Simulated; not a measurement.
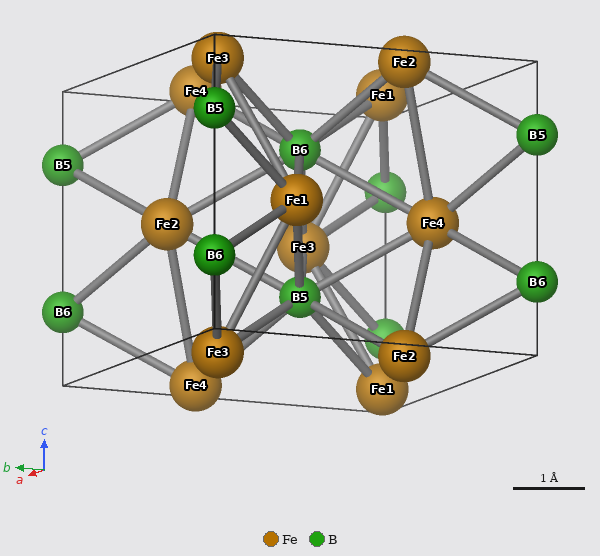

Fig. 1: The structure as given in the input (ball-and-stick view of the cell 2 times as large as that of the calculation, set on its symmetry axes, seen at an oblique angle; atoms are numbered from 1 in the order of the input).

Single-point calculation of Fe2B (part 1 of 2)

The run: single-point calculation of Fe2B (I4/mcm, 6 atoms in the cell). Method and program: DFT PBE, scalar-relativistic, plane waves, PAW, spin-polarised.

The structure derives from an entry of the Crystallography Open Database. Figures and captions count atoms from 1; the log counts them from 0 in places.

**The program's output**
```
Engine: dft, x86_64-unknown-linux-gnu
Pseudopotentials: kind: paw
Pseudopotential: Fe, paw, valence charge 16, recommended cutoff 420 eV (normal), Fe.paw
Pseudopotential: B, paw, valence charge 3, recommended cutoff 420 eV (normal), B.paw
Functional definition: PBE
  parameter kappa = 0.804
  parameter beta = 0.06672455060314922
  exchange = pbe_x(kappa = kappa, mu = beta*pi^2/3)
  correlation = pbe_c(beta = beta)
Crystal: 6 atoms, lattice volume = 53.937 Å³
Basis set: ecut = 420 eV, 1019 PW (Γ), exchange–correlation on 60×60×60 points (8 copies of the dense FFT grid, shifted against one another)
Bands: 48, of which v1, the nominal top of the filled ones, is band 35 counted from 1 (34 counted from 0)
Symmetry: 4 space group operations
Space group: Ima2 (ITA 46), of the structure as read, at distance tolerance 3.8e-5 Å
Magnetic group: BNS 72.541 (UNI 639), of the structure as read, at distance tolerance 3.8e-5 Å
k-points: 280 of 1728 (time reversal used)
Non-local potential: Fe, projectors of the file, l = 0: 3, l = 1: 2, l = 2: 3, l = 3: 1
Non-local potential: B, projectors of the file, l = 0: 2, l = 1: 2, l = 2: 1
PAW form: soft (Blöchl's): semilocal exchange-correlation on the pseudo side does not see the compensation charge
PAW one-centre angular grid: Fe, 590 points (default); XC on 64 Gauss nodes
PAW one-centre angular grid: B, 110 points (default); XC on 64 Gauss nodes
Initial density: superposition of atomic densities (chi_scale 0.1, normalization cell)
Starting moments: Σ|m| = 10 μB on 4 of 6 sites
Starting magnetic order: antiferromagnet; an inversion exchanges its spin sublattices: spin-degenerate at every k-point
Initial wavefunctions: pseudopotential atomic-orbital guess
Functional: x = pbe(κ = 0.804, μ = 0.2195149727645171), c = pbe(β = 0.06672455060314922)
SCF iter   1: F=—  HF=-18235.558743 eV  |F-HF|=—  |Δ(HF+E_count)|=         —  Δρ=8.05e-2 (↑8.05e-2 ↓8.05e-2)  dr2=6.85e0  dr2_m=1.35e0  M=0.000 μB ∫|m|=7.544 μB  β_m=0.30  ethr=3.10e-3  ⟨swp⟩=5.4  Hψ=86215  notcnv=0  defer=193
preconditioner: auto → Kerker (q_TF=auto, 2.849 Å⁻¹)  [metal: Δε(μ)=0.000 eV  Ē_g=7.950 eV  σ=0.050 eV  W_gap=0.00  n_scr=16 (ndim 8)  ℏωp=31.2 eV  f_vac=0.000  D(μ)=6.74/eV (n_scr^D=102)]
spin=Collinear: Kerker preconditioning applied to the charge; magnetization (m = ρ↑ − ρ↓) channel mixes plain (no charge-response kernel on spin).
SCF iter   2: F=—  HF=-18234.735865 eV  |F-HF|=—  |Δ(HF+E_count)|=   8.23e-1  Δρ=4.54e-2 (↑4.54e-2 ↓4.54e-2)  dr2=9.27e-1  dr2_m=8.09e-1  M=-0.000 μB ∫|m|=7.360 μB  β_m=0.30  ethr=3.10e-3  ⟨swp⟩=3.2  Hψ=45920  notcnv=0  defer=2926
SCF iter   3: F=—  HF=-18234.594713 eV  |F-HF|=—  |Δ(HF+E_count)|=   1.41e-1  Δρ=3.56e-2 (↑3.56e-2 ↓3.56e-2)  dr2=1.45e-1  dr2_m=5.93e-1  M=0.000 μB ∫|m|=7.144 μB  β_m=0.30  ethr=1.32e-3  ⟨swp⟩=2.1  Hψ=32992  notcnv=0  defer=2926
SCF iter   4: F=—  HF=-18234.595724 eV  |F-HF|=—  |Δ(HF+E_count)|=   1.01e-3  Δρ=3.13e-2 (↑3.12e-2 ↓3.13e-2)  dr2=1.26e-2  dr2_m=4.76e-1  M=-0.000 μB ∫|m|=6.918 μB  β_m=0.30  ethr=2.07e-4  ⟨swp⟩=3.0  Hψ=45725  notcnv=0  defer=2974
SCF iter   5: F=—  HF=-18234.662512 eV  |F-HF|=—  |Δ(HF+E_count)|=   6.68e-2  Δρ=2.73e-2 (↑2.73e-2 ↓2.71e-2)  dr2=1.33e-2  dr2_m=3.62e-1  M=0.001 μB ∫|m|=6.743 μB  β_m=0.30  ethr=1.80e-5  ⟨swp⟩=2.2  Hψ=43880  notcnv=0  defer=2860
SCF iter   6: F=—  HF=-18234.700390 eV  |F-HF|=—  |Δ(HF+E_count)|=   3.79e-2  Δρ=2.41e-2 (↑2.33e-2 ↓2.41e-2)  dr2=3.08e-3  dr2_m=2.78e-1  M=-0.004 μB ∫|m|=6.588 μB  β_m=0.30  ethr=1.80e-5  ⟨swp⟩=2.2  Hψ=40293  notcnv=0  defer=2860
SCF iter   7: F=—  HF=-18234.727572 eV  |F-HF|=—  |Δ(HF+E_count)|=   2.72e-2  Δρ=2.17e-2 (↑2.17e-2 ↓2.02e-2)  dr2=2.86e-3  dr2_m=2.17e-1  M=0.006 μB ∫|m|=6.444 μB  β_m=0.30  ethr=4.40e-6  ⟨swp⟩=2.4  Hψ=39491  notcnv=0  defer=2860
SCF iter   8: F=—  HF=-18234.747527 eV  |F-HF|=—  |Δ(HF+E_count)|=   2.00e-2  Δρ=1.84e-2 (↑1.84e-2 ↓1.84e-2)  dr2=1.13e-3  dr2_m=1.67e-1  M=0.001 μB ∫|m|=6.318 μB  β_m=0.30  ethr=4.09e-6  ⟨swp⟩=2.0  Hψ=42440  notcnv=0  defer=2860
SCF iter   9: F=—  HF=-18234.763079 eV  |F-HF|=—  |Δ(HF+E_count)|=   1.56e-2  Δρ=1.66e-2 (↑1.66e-2 ↓1.66e-2)  dr2=4.82e-4  dr2_m=1.36e-1  M=0.001 μB ∫|m|=6.193 μB  β_m=0.30  ethr=1.61e-6  ⟨swp⟩=2.2  Hψ=37369  notcnv=0  defer=2860
SCF iter  10: F=—  HF=-18234.776040 eV  |F-HF|=—  |Δ(HF+E_count)|=   1.30e-2  Δρ=1.50e-2 (↑1.50e-2 ↓1.49e-2)  dr2=7.26e-4  dr2_m=1.10e-1  M=0.001 μB ∫|m|=6.080 μB  β_m=0.30  ethr=6.88e-7  ⟨swp⟩=2.0  Hψ=41051  notcnv=0  defer=2860
SCF iter  11: F=—  HF=-18234.785707 eV  |F-HF|=—  |Δ(HF+E_count)|=   9.67e-3  Δρ=1.36e-2 (↑1.36e-2 ↓1.36e-2)  dr2=1.78e-4  dr2_m=9.18e-2  M=0.001 μB ∫|m|=5.971 μB  β_m=0.30  ethr=6.88e-7  ⟨swp⟩=2.0  Hψ=41838  notcnv=0  defer=2860
Mixer restart at iter 11: flushing history
spin-set hold released at iteration 11 (site moments contracting): the magnetisation degrees of freedom join the quasi-Newton model from the next iteration; the mixer history was flushed
SCF iter  12: F=—  HF=-18234.794027 eV  |F-HF|=—  |Δ(HF+E_count)|=   8.32e-3  Δρ=1.24e-2 (↑1.24e-2 ↓1.24e-2)  dr2=2.24e-4  dr2_m=7.64e-2  M=0.001 μB ∫|m|=5.872 μB  β_m=0.21  ethr=2.54e-7  ⟨swp⟩=2.1  Hψ=40051  notcnv=0  defer=2860
SCF iter  13: F=—  HF=-18234.816531 eV  |F-HF|=—  |Δ(HF+E_count)|=   2.25e-2  Δρ=8.96e-3 (↑8.72e-3 ↓8.96e-3)  dr2=2.61e-4  dr2_m=3.86e-2  M=0.000 μB ∫|m|=5.525 μB  β_m=0.46  ethr=2.54e-7  ⟨swp⟩=3.0  Hψ=54928  notcnv=0  defer=2860
SCF iter  14: F=—  HF=-18234.839190 eV  |F-HF|=—  |Δ(HF+E_count)|=   2.27e-2  Δρ=5.86e-3 (↑5.86e-3 ↓1.66e-3)  dr2=1.18e-2  dr2_m=6.39e-3  M=0.014 μB ∫|m|=4.885 μB  β_m=0.56  ethr=2.54e-7  ⟨swp⟩=3.1  Hψ=58728  notcnv=0  defer=2868
SCF iter  15: F=—  HF=-18234.843684 eV  |F-HF|=—  |Δ(HF+E_count)|=   4.49e-3  Δρ=2.90e-3 (↑2.90e-3 ↓1.58e-3)  dr2=1.29e-3  dr2_m=2.32e-3  M=0.005 μB ∫|m|=4.610 μB  β_m=0.78  ethr=2.54e-7  ⟨swp⟩=2.5  Hψ=51704  notcnv=0  defer=2798
SCF iter  16: F=—  HF=-18234.846816 eV  |F-HF|=—  |Δ(HF+E_count)|=   3.13e-3  Δρ=1.24e-3 (↑1.24e-3 ↓5.56e-4)  dr2=5.96e-4  dr2_m=2.96e-4  M=0.003 μB ∫|m|=4.227 μB  β_m=0.89  ethr=2.54e-7  ⟨swp⟩=2.9  Hψ=55425  notcnv=0  defer=2782
SCF iter  17: F=—  HF=-18234.847492 eV  |F-HF|=—  |Δ(HF+E_count)|=   6.76e-4  Δρ=1.35e-3 (↑1.07e-3 ↓1.35e-3)  dr2=2.86e-3  dr2_m=8.39e-5  M=-0.006 μB ∫|m|=4.054 μB  β_m=0.86  ethr=2.54e-7  ⟨swp⟩=2.4  Hψ=43433  notcnv=0  defer=2742  recentre
SCF iter  18: F=—  HF=-18234.847513 eV  |F-HF|=—  |Δ(HF+E_count)|=   2.11e-5  Δρ=6.67e-4 (↑6.67e-4 ↓5.26e-4)  dr2=4.88e-4  dr2_m=4.01e-5  M=0.003 μB ∫|m|=4.048 μB  β_m=0.84  ethr=2.54e-7  ⟨swp⟩=2.0  Hψ=43060  notcnv=0  defer=2729
SCF iter  19: F=—  HF=-18234.847605 eV  |F-HF|=—  |Δ(HF+E_count)|=   9.24e-5  Δρ=6.04e-4 (↑4.57e-4 ↓6.04e-4)  dr2=5.34e-4  dr2_m=1.93e-5  M=0.004 μB ∫|m|=3.971 μB  β_m=0.75  ethr=2.54e-7  ⟨swp⟩=2.0  Hψ=41793  notcnv=0  defer=2720
SCF iter  20: F=—  HF=-18234.847628 eV  |F-HF|=—  |Δ(HF+E_count)|=   2.20e-5  Δρ=1.45e-4 (↑1.43e-4 ↓1.45e-4)  dr2=1.16e-6  dr2_m=9.27e-6  M=0.001 μB ∫|m|=3.951 μB  β_m=0.88  ethr=2.54e-7  ⟨swp⟩=2.3  Hψ=34121  notcnv=0  defer=2716
SCF iter  21: F=—  HF=-18234.847601 eV  |F-HF|=—  |Δ(HF+E_count)|=   2.62e-5  Δρ=8.05e-5 (↑6.94e-5 ↓8.05e-5)  dr2=3.49e-6  dr2_m=1.21e-6  M=0.001 μB ∫|m|=3.976 μB  β_m=0.94  ethr=1.66e-9  ⟨swp⟩=3.0  Hψ=48500  notcnv=0  defer=2716
SCF iter  22: F=—  HF=-18234.847604 eV  |F-HF|=—  |Δ(HF+E_count)|=   2.81e-6  Δρ=3.44e-5 (↑2.86e-5 ↓3.44e-5)  dr2=2.52e-7  dr2_m=3.36e-7  M=0.002 μB ∫|m|=3.979 μB  β_m=0.97  ethr=1.66e-9  ⟨swp⟩=2.0  Hψ=43984  notcnv=0  defer=2716
SCF iter  23: F=—  HF=-18234.847605 eV  |F-HF|=—  |Δ(HF+E_count)|=   6.07e-7  Δρ=4.17e-5 (↑4.17e-5 ↓1.58e-5)  dr2=1.10e-6  dr2_m=2.13e-7  M=0.003 μB ∫|m|=3.979 μB  β_m=0.98  ethr=3.60e-10  ⟨swp⟩=2.0  Hψ=43943  notcnv=0  defer=2716
SCF iter  24: F=—  HF=-18234.847605 eV  |F-HF|=—  |Δ(HF+E_count)|=   1.53e-7  Δρ=2.98e-5 (↑2.56e-5 ↓2.98e-5)  dr2=2.28e-7  dr2_m=3.00e-7  M=0.004 μB ∫|m|=3.976 μB  β_m=0.99  ethr=3.60e-10  ⟨swp⟩=2.0  Hψ=37763  notcnv=0  defer=2716
SCF iter  25: F=—  HF=-18234.847605 eV  |F-HF|=—  |Δ(HF+E_count)|=   1.47e-7  Δρ=4.29e-5 (↑3.01e-5 ↓4.29e-5)  dr2=5.82e-7  dr2_m=5.47e-7  M=0.005 μB ∫|m|=3.976 μB  β_m=1.00  ethr=3.25e-10  ⟨swp⟩=2.0  Hψ=34247  notcnv=0  defer=2716
SCF iter  26: F=—  HF=-18234.847605 eV  |F-HF|=—  |Δ(HF+E_count)|=   1.73e-7  Δρ=4.91e-5 (↑4.79e-5 ↓4.91e-5)  dr2=1.47e-6  dr2_m=8.55e-7  M=0.006 μB ∫|m|=3.977 μB  β_m=1.00  ethr=3.25e-10  ⟨swp⟩=1.8  Hψ=29131  notcnv=0  defer=2716
SCF iter  27: F=—  HF=-18234.847605 eV  |F-HF|=—  |Δ(HF+E_count)|=   3.49e-7  Δρ=2.72e-5 (↑2.58e-5 ↓2.72e-5)  dr2=3.56e-7  dr2_m=2.73e-7  M=0.004 μB ∫|m|=3.977 μB  β_m=1.00  ethr=3.25e-10  ⟨swp⟩=2.0  Hψ=33520  notcnv=0  defer=2716
iter 28 did not close the SCF: its close was put off for a magnetic moment that had not settled (scf_convergence_deferred on its scf_iter line)
SCF iter  28: F=-18234.847605 eV  HF=-18234.847605 eV  |F-HF|=3.76e-8  |Δ(HF+E_count)|=   1.40e-7  Δρ=9.46e-6 (↑9.46e-6 ↓9.33e-6)  dr2=4.62e-8  dr2_m=3.40e-8  M=0.001 μB ∫|m|=3.977 μB  β_m=1.00  ethr=1.43e-10  ⟨swp⟩=8.3  Hψ=107607  notcnv=0
iter 29 met the thresholds in force, and the SCF goes on: an eigenvalue changes by 0.62 meV, over its tolerance of 0.50 meV (output.eigenvalues, Limitations)
SCF iter  29: F=-18234.847605 eV  HF=-18234.847605 eV  |F-HF|=2.89e-8  |Δ(HF+E_count)|=   1.09e-8  Δρ=6.25e-6 (↑6.25e-6 ↓4.68e-6)  dr2=3.15e-8  dr2_m=8.14e-9  M=-0.001 μB ∫|m|=3.977 μB  β_m=1.00  ethr=6.59e-11  ⟨swp⟩=2.0  Hψ=81562  notcnv=0
SCF iter  30: F=-18234.847605 eV  HF=-18234.847605 eV  |F-HF|=1.03e-9  |Δ(HF+E_count)|=   3.83e-9  Δρ=1.25e-6 (↑1.25e-6 ↓8.13e-7)  dr2=1.10e-9  dr2_m=1.58e-10  M=-0.000 μB ∫|m|=3.977 μB  ethr=4.50e-11  ⟨swp⟩=2.0  Hψ=76247  notcnv=0
SCF 1 converged in 30 iterations: F = -18234.847605 eV  dr2 = 1.10e-9
  greatest PAW one-centre occupation: 1.000 electrons in one spin orbital (limit 2), on the Fe atom at site 1 (counted from 0), in its partial waves of l = 0
```

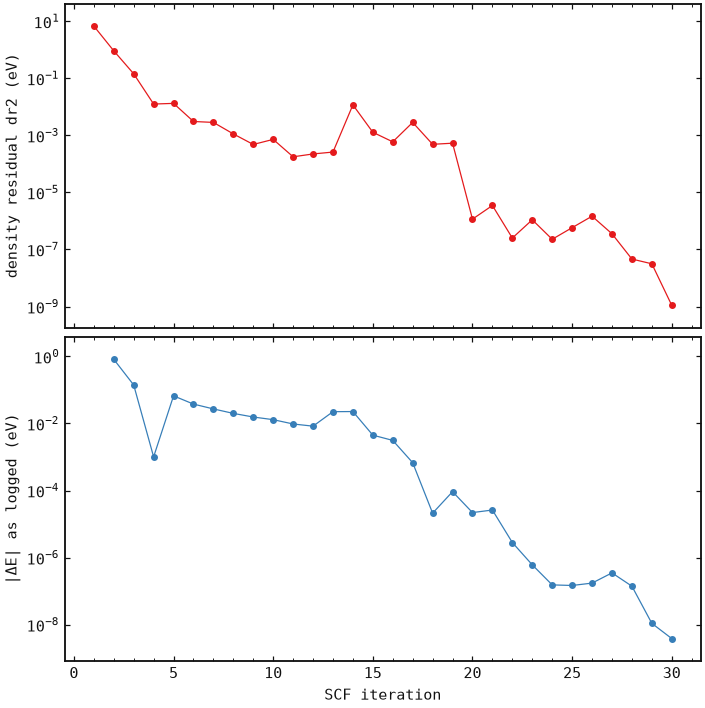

Fig. 2: Convergence of the self-consistent field: density residual dr2 and size of the energy change against the SCF iteration. The residual falls unevenly and jumps up by a factor of two or more 6 times on the way down.

The PBE single point behind this (6 atoms in its input) took 85 s of wall time on 4 threads of Intel Xeon Platinum 8259CL (Skylake/Cascade Lake), with a peak memory of 1.3 GiB. Launch command: `dft run input.yaml --threads 4 --pin off --max-ram 10240MiB --backend cpu --events-out ev --progress --plain --runs-dir out`. The host was shared with other jobs. The program was a development build.
